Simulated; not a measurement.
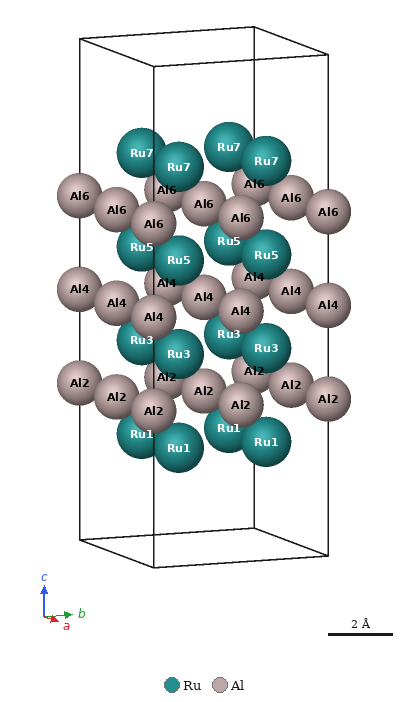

The starting structure (spheres-only view of the 2 × 2 repeat of the cell, with the vacuum cut short, seen slightly off an axis; atoms are numbered from 1 in the order of the input). An atom can appear more than once, as a periodic image.

# Geometry relaxation of Al₃Ru₄ (part 1 of 2)

System: Al₃Ru₄ (slab, 7 atoms in the cell).
Method: DFT PBEsol, scalar-relativistic, plane waves, PAW, no spin polarisation.

The structure derives from an entry of the Crystallography Open Database. The input holds or restrains some coordinates. It belongs to a series of runs on one base structure; here: clean slab, lower half held. Figures and captions count atoms from 1; the log counts them from 0 in places.

**Input file**
```yaml
crystal:
  lattice:
    - [2.9764078225, 0.0, 0.0]
    - [0.0, 2.9764078225, 0.0]
    - [0.0, 0.0, 25.9292234676]
  atoms:
    - { symbol: Ru, position: [0.5, 0.5, 0.3278154477] }
    - { symbol: Al, position: [0.0, 0.0, 0.3852102985] }
    - { symbol: Ru, position: [0.5, 0.5, 0.4426051492] }
    - { symbol: Al, position: [0.0, 0.0, 0.5] }
    - { symbol: Ru, position: [0.5, 0.5, 0.5573948508] }
    - { symbol: Al, position: [0.0, 0.0, 0.6147897015] }
    - { symbol: Ru, position: [0.5, 0.5, 0.6721845523] }
basis:
  ecutwfc: 420
kpoints:
  mp_grid: { grid: [10, 10, 1] }
hamiltonian:
  xc: pbesol
scf:
  occupations: { method: gaussian, width: 0.1 }
output:
  forces: true
  eigenvalues: true
  write_density: true
  write_potential: true
  elf: true
  volumetric_format: npy
relax:
  adjacent_minimum: "off"
  f_tol: 0.03
  max_steps: 70
  constraints: [{ sites: [0, 1, 2] }]
efield:
  axis: 3
  dipole_correction: true
  ramp_width: 0.04
```

Run on 2 threads of AMD EPYC (Zen 3), 32 GiB of memory available, shared host.

Launched with:
```bash
dft run input.yaml --threads 2 --pin off --max-ram 5120MiB --backend cpu --events-out ev --progress --plain --runs-dir out
```

**Log**
```
Engine: dft, x86_64-unknown-linux-gnu
Pseudopotentials: kind: paw
Pseudopotential: Ru, paw, valence charge 16, recommended cutoff 420 eV (normal), Ru.paw
Pseudopotential: Al, paw, valence charge 3, recommended cutoff 420 eV (normal), Al.paw
Functional definition: PBEsol
  exchange = pbesol_x
  correlation = pbesol_c
Crystal: 7 atoms, lattice volume = 229.707 Å³
Basis set: ecut = 420 eV, 4331 PW (Γ), exchange–correlation on 40×40×360 points (8 copies of the dense FFT grid, shifted against one another)
Bands: 44, of which v1, the nominal top of the filled ones, is band 37 counted from 1 (36 counted from 0)
Symmetry: 8 space group operations
k-points: 21 of 100
Non-local potential: Ru, projectors of the file, l = 0: 3, l = 1: 2, l = 2: 2, l = 3: 1
Non-local potential: Al, projectors of the file, l = 0: 2, l = 1: 2, l = 2: 1
PAW form: soft (Blöchl's): semilocal exchange-correlation on the pseudo side does not see the compensation charge
PAW frozen core: Ru, regenerated for the run's functional, and the local potential with it (the file was generated under x = pbe(κ = 0.804, μ = 0.2195149727645171), c = pbe(β = 0.06672455060314922))
PAW frozen core: Al, regenerated for the run's functional, and the local potential with it (the file was generated under x = pbe(κ = 0.804, μ = 0.2195149727645171), c = pbe(β = 0.06672455060314922))
PAW one-centre angular grid: Ru, 590 points (default); XC on 64 Gauss nodes
PAW one-centre angular grid: Al, 110 points (default); XC on 64 Gauss nodes
Initial density: superposition of atomic densities (neutral atoms: chi_scale 0, normalization atom), corrected by the library's trained network
Initial wavefunctions: pseudopotential atomic-orbital guess
Functional: x = pbesol(κ = 0.804, μ = 0.12345679012345678), c = pbesol(β = 0.046)
SCF iter   1: F=—  HF=-24839.046849 eV  |F-HF|=—  |Δ(HF+E_count)|=         —  Δρ=1.05e-2  dr2=9.39e-1  ethr=1.77e-3  p=0.000 e·Å  D=1.35e-13 V/Å  ΔV_dip=-0.00 eV  dr2_dipole=1.92e-6  V_vac-E_F(+/−)=4.36/4.36 eV  ⟨swp⟩=9.1  Hψ=4405  notcnv=0
efield: sawtooth ramp at fractional position 0.9800 (placed from the atoms, in the widest stretch of the axis that holds none; the zero of the levels goes with the place), width 0.0400; the density the first Hamiltonian is built on has a dipole p = 0.000 e·Å; the dipole correction subtracts the counter field D = 1.35e-13 V/Å, which shifts the + side's vacuum level by -0.00 eV against the − side's; the planar-averaged density in the ramp window peaks in size at 5.5e-5 e/Å³
preconditioner: auto → LDOS  [metal: Δε(μ)=0.082 eV  Ē_g=4.713 eV  σ=0.100 eV  W_gap=0.41  n_scr=46 (ndim 8)  ℏωp=15.7 eV  f_vac=0.521  D(μ)=6.01/eV (n_scr^D=36)  β→1.0]
SCF iter   2: F=—  HF=-24839.029396 eV  |F-HF|=—  |Δ(HF+E_count)|=   1.75e-2  Δρ=8.02e-3  dr2=2.84e-1  ethr=1.29e-3  p=-0.000 e·Å  D=-9.56e-5 V/Å  ΔV_dip=0.00 eV  dr2_dipole=4.06e-6  V_vac-E_F(+/−)=4.65/4.64 eV  ⟨swp⟩=2.2  Hψ=1522  notcnv=0  defer=31
SCF iter   3: F=—  HF=-24838.999954 eV  |F-HF|=—  |Δ(HF+E_count)|=   2.94e-2  Δρ=1.33e-3  dr2=6.07e-3  ethr=3.90e-4  p=-0.000 e·Å  D=-4.98e-6 V/Å  ΔV_dip=0.00 eV  dr2_dipole=4.04e-7  V_vac-E_F(+/−)=4.48/4.48 eV  ⟨swp⟩=2.0  Hψ=1373  notcnv=0  defer=32
SCF iter   4: F=—  HF=-24838.998882 eV  |F-HF|=—  |Δ(HF+E_count)|=   1.07e-3  Δρ=2.86e-4  dr2=2.36e-4  ethr=8.32e-6  p=-0.000 e·Å  D=-1.09e-5 V/Å  ΔV_dip=0.00 eV  dr2_dipole=1.79e-8  V_vac-E_F(+/−)=4.50/4.50 eV  ⟨swp⟩=2.9  Hψ=1516  notcnv=0  defer=29
SCF iter   5: F=—  HF=-24838.998944 eV  |F-HF|=—  |Δ(HF+E_count)|=   6.12e-5  Δρ=1.24e-4  dr2=9.10e-5  ethr=3.23e-7  p=-0.000 e·Å  D=-4.67e-6 V/Å  ΔV_dip=0.00 eV  dr2_dipole=1.36e-9  V_vac-E_F(+/−)=4.50/4.50 eV  ⟨swp⟩=2.9  Hψ=1688  notcnv=0  defer=28
SCF iter   6: F=-24838.998946 eV  HF=-24838.998945 eV  |F-HF|=1.77e-6  |Δ(HF+E_count)|=   8.52e-7  Δρ=3.91e-5  dr2=3.97e-6  ethr=3.08e-8  p=-0.000 e·Å  D=-1.64e-6 V/Å  ΔV_dip=0.00 eV  dr2_dipole=6.21e-11  V_vac-E_F(+/−)=4.50/4.50 eV  ⟨swp⟩=21.6  Hψ=10088  notcnv=0
SCF 1 converged in 6 iterations: F = -24838.998946 eV  dr2 = 3.97e-6
  greatest PAW one-centre occupation: 0.999 electrons in one spin orbital (limit 2), on the Ru atom at site 6 (counted from 0), in its partial waves of l = 0
relax step   1: F+E_penalty+E_count = -24838.99894635 eV  Δ(F+E_penalty+E_count) = +0.000e0 eV  max|allowed force component| = 6.669e-1 eV/Å  Δτ_max = 0.0000 Å  (6 SCF iters, dr2 threshold 2.25e-5 eV, accepted)
Initial density: handed on by an earlier stage of this run
Initial wavefunctions: those handed on with the density
SCF iter   1: F=—  HF=-24839.121941 eV  |F-HF|=—  |Δ(HF+E_count)|=         —  Δρ=1.51e-2  dr2=3.94e0  ethr=3.10e-3  p=-0.000 e·Å  D=-1.47e-6 V/Å  ΔV_dip=0.00 eV  dr2_dipole=1.66e0  V_vac-E_F(+/−)=4.48/4.48 eV  ⟨swp⟩=4.2  Hψ=2170  notcnv=0  defer=28
efield: sawtooth ramp at fractional position 0.9800 (handed on by an earlier solve), width 0.0400; the density the first Hamiltonian is built on has a dipole p = -0.000 e·Å; the dipole correction subtracts the counter field D = -1.47e-6 V/Å, which shifts the + side's vacuum level by +0.00 eV against the − side's; the planar-averaged density in the ramp window peaks in size at 1.3e-6 e/Å³
preconditioner: auto → LDOS  [metal: Δε(μ)=0.022 eV  Ē_g=4.855 eV  σ=0.100 eV  W_gap=0.12  n_scr=46 (ndim 8)  ℏωp=15.7 eV  f_vac=0.527  D(μ)=6.51/eV (n_scr^D=46)  β→1.0]
SCF iter   2: F=—  HF=-24839.067989 eV  |F-HF|=—  |Δ(HF+E_count)|=   5.40e-2  Δρ=7.75e-3  dr2=3.35e-1  ethr=3.10e-3  p=0.015 e·Å  D=1.16e-2 V/Å  ΔV_dip=-0.30 eV  dr2_dipole=4.48e-2  V_vac-E_F(+/−)=4.23/4.53 eV  ⟨swp⟩=2.2  Hψ=1287  notcnv=0  defer=30
SCF iter   3: F=—  HF=-24839.039307 eV  |F-HF|=—  |Δ(HF+E_count)|=   2.87e-2  Δρ=2.56e-3  dr2=4.85e-2  ethr=4.59e-4  p=0.004 e·Å  D=2.96e-3 V/Å  ΔV_dip=-0.08 eV  dr2_dipole=3.14e-4  V_vac-E_F(+/−)=4.44/4.52 eV  ⟨swp⟩=2.3  Hψ=1479  notcnv=0  defer=32
SCF iter   4: F=—  HF=-24839.032309 eV  |F-HF|=—  |Δ(HF+E_count)|=   7.00e-3  Δρ=4.84e-4  dr2=5.76e-4  ethr=6.65e-5  p=0.005 e·Å  D=4.30e-3 V/Å  ΔV_dip=-0.11 eV  dr2_dipole=5.44e-5  V_vac-E_F(+/−)=4.41/4.52 eV  ⟨swp⟩=2.5  Hψ=1401  notcnv=0  defer=31
SCF iter   5: F=—  HF=-24839.032140 eV  |F-HF|=—  |Δ(HF+E_count)|=   1.69e-4  Δρ=1.78e-4  dr2=1.07e-4  ethr=7.89e-7  p=0.005 e·Å  D=3.62e-3 V/Å  ΔV_dip=-0.09 eV  dr2_dipole=4.46e-6  V_vac-E_F(+/−)=4.42/4.51 eV  ⟨swp⟩=3.0  Hψ=1741  notcnv=0  defer=30
SCF iter   6: F=-24839.032217 eV  HF=-24839.032215 eV  |F-HF|=1.68e-6  |Δ(HF+E_count)|=   7.48e-5  Δρ=8.09e-5  dr2=1.96e-5  ethr=3.81e-8  p=0.004 e·Å  D=3.08e-3 V/Å  ΔV_dip=-0.08 eV  dr2_dipole=4.83e-8  V_vac-E_F(+/−)=4.43/4.51 eV  ⟨swp⟩=22.4  Hψ=10360  notcnv=0
SCF 2 converged in 6 iterations: F = -24839.032217 eV  dr2 = 1.96e-5
relax step   2: F+E_penalty+E_count = -24839.03221693 eV  Δ(F+E_penalty+E_count) = -3.327e-2 eV  max|allowed force component| = 1.172e-1 eV/Å  Δτ_max = 0.1777 Å  (6 SCF iters, dr2 threshold 2.78e-5 eV, accepted)
iter 1 solved again at ethr=5.05e-4 eV; its pass at ethr=3.10e-3 eV (dr2=3.69e-1 eV) is discarded
SCF iter   1: F=—  HF=-24839.043700 eV  |F-HF|=—  |Δ(HF+E_count)|=         —  Δρ=4.35e-3  dr2=3.73e-1  ethr=5.05e-4  p=0.004 e·Å  D=3.08e-3 V/Å  ΔV_dip=-0.08 eV  dr2_dipole=1.43e-1  V_vac-E_F(+/−)=4.44/4.52 eV  ⟨swp⟩=1.3  Hψ=2481  notcnv=0  defer=31
efield: sawtooth ramp at fractional position 0.9800 (handed on by an earlier solve), width 0.0400; the density the first Hamiltonian is built on has a dipole p = 0.004 e·Å; the dipole correction subtracts the counter field D = 3.08e-3 V/Å, which shifts the + side's vacuum level by -0.08 eV against the − side's; the planar-averaged density in the ramp window peaks in size at 1.0e-6 e/Å³
preconditioner: auto → LDOS  [metal: Δε(μ)=0.030 eV  Ē_g=4.788 eV  σ=0.100 eV  W_gap=0.17  n_scr=46 (ndim 8)  ℏωp=15.7 eV  f_vac=0.525  D(μ)=6.99/eV (n_scr^D=54)  β→1.0]
SCF iter   2: F=—  HF=-24839.037385 eV  |F-HF|=—  |Δ(HF+E_count)|=   6.31e-3  Δρ=1.56e-3  dr2=6.48e-3  ethr=5.05e-4  p=0.002 e·Å  D=1.38e-3 V/Å  ΔV_dip=-0.04 eV  dr2_dipole=7.20e-6  V_vac-E_F(+/−)=4.48/4.51 eV  ⟨swp⟩=1.7  Hψ=939  notcnv=0  defer=31
SCF iter   3: F=—  HF=-24839.036976 eV  |F-HF|=—  |Δ(HF+E_count)|=   4.09e-4  Δρ=1.09e-3  dr2=5.65e-3  ethr=8.87e-6  p=0.003 e·Å  D=2.16e-3 V/Å  ΔV_dip=-0.06 eV  dr2_dipole=7.79e-5  V_vac-E_F(+/−)=4.46/4.51 eV  ⟨swp⟩=3.0  Hψ=2012  notcnv=0  defer=31
SCF iter   4: F=—  HF=-24839.036009 eV  |F-HF|=—  |Δ(HF+E_count)|=   9.67e-4  Δρ=4.06e-4  dr2=4.27e-4  ethr=7.74e-6  p=0.003 e·Å  D=1.99e-3 V/Å  ΔV_dip=-0.05 eV  dr2_dipole=1.30e-5  V_vac-E_F(+/−)=4.46/4.51 eV  ⟨swp⟩=2.1  Hψ=1241  notcnv=0  defer=31
SCF iter   5: F=—  HF=-24839.035938 eV  |F-HF|=—  |Δ(HF+E_count)|=   7.08e-5  Δρ=6.78e-5  dr2=2.56e-5  ethr=5.84e-7  p=0.003 e·Å  D=2.02e-3 V/Å  ΔV_dip=-0.05 eV  dr2_dipole=1.47e-6  V_vac-E_F(+/−)=4.46/4.51 eV  ⟨swp⟩=2.0  Hψ=1408  notcnv=0  defer=31
SCF iter   6: F=—  HF=-24839.035654 eV  |F-HF|=—  |Δ(HF+E_count)|=   2.84e-4  Δρ=1.54e-5  dr2=9.56e-7  ethr=3.51e-8  p=0.003 e·Å  D=2.05e-3 V/Å  ΔV_dip=-0.05 eV  dr2_dipole=8.53e-9  V_vac-E_F(+/−)=4.46/4.51 eV  ⟨swp⟩=2.0  Hψ=1488  notcnv=0  defer=31
SCF iter   7: F=—  HF=-24839.035654 eV  |F-HF|=—  |Δ(HF+E_count)|=   5.67e-7  Δρ=4.88e-6  dr2=1.04e-7  ethr=1.37e-10  p=0.003 e·Å  D=2.09e-3 V/Å  ΔV_dip=-0.05 eV  dr2_dipole=8.24e-9  V_vac-E_F(+/−)=4.46/4.51 eV  ⟨swp⟩=20.9  Hψ=8890  notcnv=0
iter 8 did not close the SCF: its close was put off until two iterations running show no level that it waits for move by more than its bar (scf_convergence_deferred on its scf_iter line)
SCF iter   8: F=-24839.035654 eV  HF=-24839.035654 eV  |F-HF|=4.77e-8  |Δ(HF+E_count)|=   3.41e-8  Δρ=2.15e-6  dr2=3.08e-8  ethr=1.37e-10  p=0.003 e·Å  D=2.11e-3 V/Å  ΔV_dip=-0.05 eV  dr2_dipole=2.42e-9  V_vac-E_F(+/−)=4.46/4.51 eV  ⟨swp⟩=12.1  Hψ=7040  notcnv=0
SCF iter   9: F=-24839.035654 eV  HF=-24839.035654 eV  |F-HF|=2.26e-8  |Δ(HF+E_count)|=   4.54e-8  Δρ=6.95e-7  dr2=2.73e-9  ethr=4.22e-11  p=0.003 e·Å  D=2.12e-3 V/Å  ΔV_dip=-0.06 eV  dr2_dipole=1.60e-10  V_vac-E_F(+/−)=4.45/4.51 eV  ⟨swp⟩=9.8  Hψ=6796  notcnv=0
SCF 3 converged in 9 iterations: F = -24839.035654 eV  dr2 = 2.73e-9
relax step   3: F+E_penalty+E_count = -24839.03565423 eV  Δ(F+E_penalty+E_count) = -3.437e-3 eV  max|allowed force component| = 5.729e-2 eV/Å  Δτ_max = 0.0395 Å  (9 SCF iters, accepted)
SCF iter   1: F=—  HF=-24839.036330 eV  |F-HF|=—  |Δ(HF+E_count)|=         —  Δρ=7.02e-4  dr2=7.54e-3  ethr=7.17e-5  p=0.003 e·Å  D=2.12e-3 V/Å  ΔV_dip=-0.06 eV  dr2_dipole=2.07e-3  V_vac-E_F(+/−)=4.46/4.51 eV  ⟨swp⟩=1.5  Hψ=1273  notcnv=0  defer=9
efield: sawtooth ramp at fractional position 0.9800 (handed on by an earlier solve), width 0.0400; the density the first Hamiltonian is built on has a dipole p = 0.003 e·Å; the dipole correction subtracts the counter field D = 2.12e-3 V/Å, which shifts the + side's vacuum level by -0.06 eV against the − side's; the planar-averaged density in the ramp window peaks in size at 7.4e-7 e/Å³
preconditioner: auto → LDOS  [metal: Δε(μ)=0.014 eV  Ē_g=4.796 eV  σ=0.100 eV  W_gap=0.08  n_scr=46 (ndim 8)  ℏωp=15.7 eV  f_vac=0.526  D(μ)=6.68/eV (n_scr^D=46)  β→1.0]
SCF iter   2: F=—  HF=-24839.036112 eV  |F-HF|=—  |Δ(HF+E_count)|=   2.18e-4  Δρ=2.16e-4  dr2=7.08e-4  ethr=1.03e-5  p=0.003 e·Å  D=2.11e-3 V/Å  ΔV_dip=-0.05 eV  dr2_dipole=1.55e-4  V_vac-E_F(+/−)=4.46/4.51 eV  ⟨swp⟩=1.1  Hψ=1094  notcnv=0  defer=13
SCF iter   3: F=—  HF=-24839.036140 eV  |F-HF|=—  |Δ(HF+E_count)|=   2.80e-5  Δρ=9.83e-5  dr2=9.67e-5  ethr=9.70e-7  p=0.003 e·Å  D=2.07e-3 V/Å  ΔV_dip=-0.05 eV  dr2_dipole=5.60e-6  V_vac-E_F(+/−)=4.46/4.51 eV  ⟨swp⟩=2.2  Hψ=1299  notcnv=0  defer=13
SCF iter   4: F=—  HF=-24839.035840 eV  |F-HF|=—  |Δ(HF+E_count)|=   2.99e-4  Δρ=2.32e-5  dr2=7.97e-6  ethr=1.32e-7  p=0.003 e·Å  D=2.08e-3 V/Å  ΔV_dip=-0.05 eV  dr2_dipole=2.15e-6  V_vac-E_F(+/−)=4.46/4.51 eV  ⟨swp⟩=2.2  Hψ=1348  notcnv=0  defer=13
SCF iter   5: F=—  HF=-24839.035841 eV  |F-HF|=—  |Δ(HF+E_count)|=   4.99e-7  Δρ=6.93e-6  dr2=2.65e-7  ethr=1.09e-8  p=0.003 e·Å  D=2.10e-3 V/Å  ΔV_dip=-0.05 eV  dr2_dipole=1.05e-8  V_vac-E_F(+/−)=4.46/4.51 eV  ⟨swp⟩=2.0  Hψ=1223  notcnv=0  defer=13
SCF iter   6: F=-24839.035842 eV  HF=-24839.035842 eV  |F-HF|=1.14e-7  |Δ(HF+E_count)|=   9.25e-7  Δρ=1.68e-6  dr2=1.13e-8  ethr=1.37e-10  p=0.003 e·Å  D=2.11e-3 V/Å  ΔV_dip=-0.05 eV  dr2_dipole=2.01e-9  V_vac-E_F(+/−)=4.46/4.51 eV  ⟨swp⟩=17.3  Hψ=7927  notcnv=0
SCF 4 converged in 6 iterations: F = -24839.035842 eV  dr2 = 1.13e-8
relax step   4: F+E_penalty+E_count = -24839.03584192 eV  Δ(F+E_penalty+E_count) = -1.877e-4 eV  max|allowed force component| = 6.311e-3 eV/Å  Δτ_max = 0.0057 Å  (6 SCF iters, accepted)
```

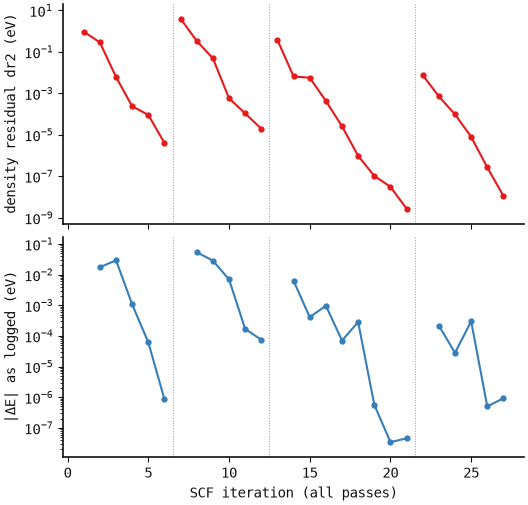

Convergence of the self-consistent field: density residual dr2 and size of the energy change against the SCF iteration. The dotted lines part the SCF passes of the relaxation: geometry steps, rejected trials and re-solves on a re-selected basis. The passes take 6, 6, 9 and 6 iterations.

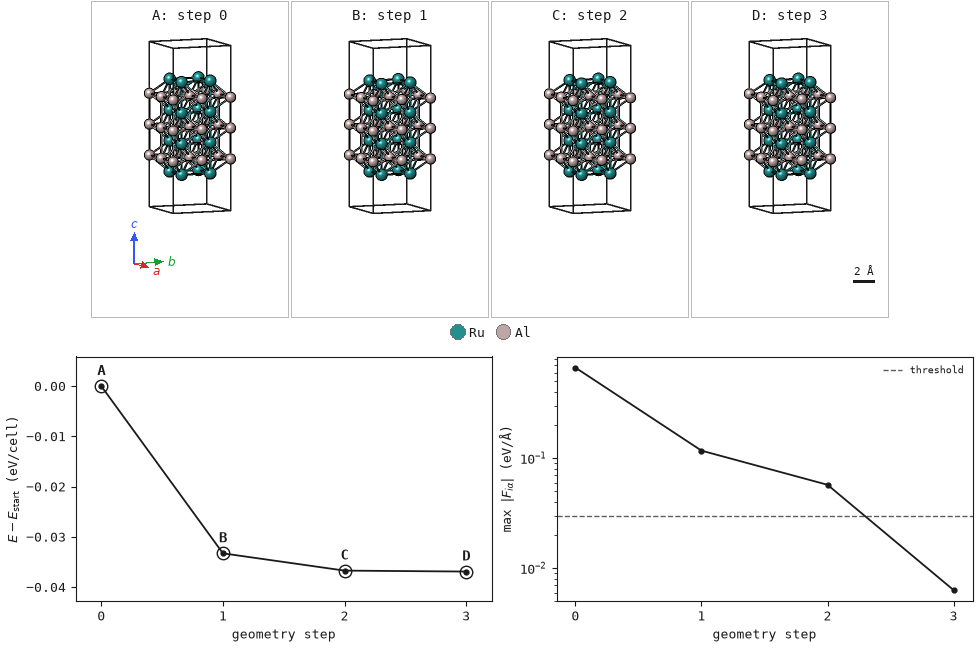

Frames of the restrained relaxation (ball-and-stick view of the 2 × 2 repeat of the cell, with the vacuum cut short, seen slightly off an axis) above the curves, on which the letters mark them (the first geometry is step 0 here and step 1 in the log).
